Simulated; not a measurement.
# KNbO3: what the fields show

The calculation's input:

```
crystal:
  lattice:
    - [3.9959989938, 0.0, 0.0]
    - [0.0, 3.9959989938, 0.0]
    - [0.0, 0.0, 4.062998977]
  atoms:
    - { symbol: K, position: [0.0, 0.0, 0.018] }
    - { symbol: Nb, position: [0.5, 0.5, 0.5] }
    - { symbol: O, position: [0.5, 0.5, 0.044] }
    - { symbol: O, position: [0.5, 0.0, 0.54] }
    - { symbol: O, position: [0.0, 0.5, 0.54] }
basis:
  ecutwfc: 500
  ecutrho_ratio: 4
kpoints:
  mp_grid: { grid: [8, 8, 8] }
hamiltonian:
  xc: r2scan
scf:
  occupations: { method: gaussian, width: 0.05 }
output:
  forces: true
  stress: true
  eigenvalues: true
  eigenstates:
    nscf_kmesh: { grid: [12, 12, 12] }
    de_dk: true
    e_range: [-2.5, 4.46642785285]
  write_density: true
  write_potential: true
  elf: true
  volumetric_format: npy
```

Command:

```sh
dft run input.yaml --threads 8 --pin off --max-ram 15360MiB --backend cpu --events-out ev --progress --plain --runs-dir out
```

Below, planes, directions and counts refer to the conventional cell (a = 4.00 Å, b = 4.00 Å, c = 4.06 Å, α = 90.00°, β = 90.00°, γ = 90.00°).

Space group P4mm; started from the KNbO3 prototype.

Level of theory: DFT r2SCAN, scalar-relativistic, plane waves, PAW.

The density is the valence pseudo-density of a PAW calculation; it isn't the true density close to the nuclei.

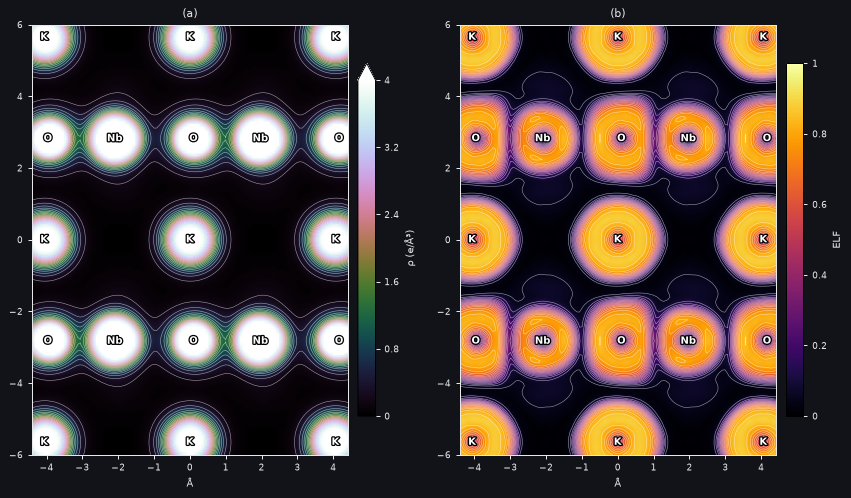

Figure 1. (a) valence charge density (pseudo); (b) electron localisation function on the (110) plane of the conventional cell.

Read the bonding off the picture.

Atoms in the plane: K, Nb and O. Nb–O (1.85 Å): ρ at the midpoint is about 1.2 e/Å³; the ELF peaks at about 0.80 in the valence shell of O, 0.5 Å from its nucleus, and drops to about 0.30 between the two atoms; no shared electron pair shows on this line. K–O (2.83 Å): ρ at the midpoint is about 0.1 e/Å³; the ELF is about 0 at the midpoint; a closed-shell, largely ionic contact. Between the atoms the lowest density in this plane is 0.02 e/Å³. The features right at K and Nb lie inside the PAW spheres, where the map follows smoothed inner orbitals and isn't to be read closely.

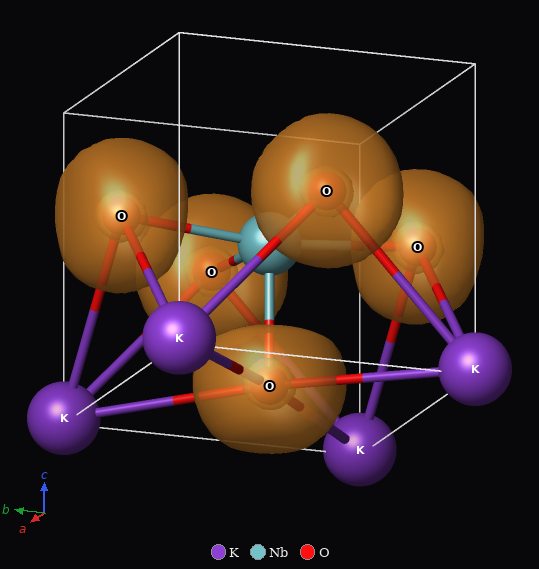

Figure 2. Isosurface of the ELF at 0.65 (orange), seen at an oblique angle. Core shells and regions of very low density are left out. Sticks mark near contacts.

Describe the localisation domains.

The surface consists of three regions wrapped around O (the valence shell of each), counted in one cell of 5 atoms. Any copies at cell faces, edges or corners count once. Profiles from the grid: K–O (2.79 Å): the ELF is about 0.05 at the midpoint; a largely ionic contact.

Metal or insulator at this level of theory?

It is gapped, with a Kohn–Sham gap of 2.0 eV on the k-point mesh, an upper bound to the gap of this method.

Timing: the r2SCAN single point behind this (5 atoms in its input) took 12 s (wall time) on 8 threads of Arm Neoverse V1, with a peak memory of 0.67 GiB. The host was shared, so the time is rough. The program was a development build.
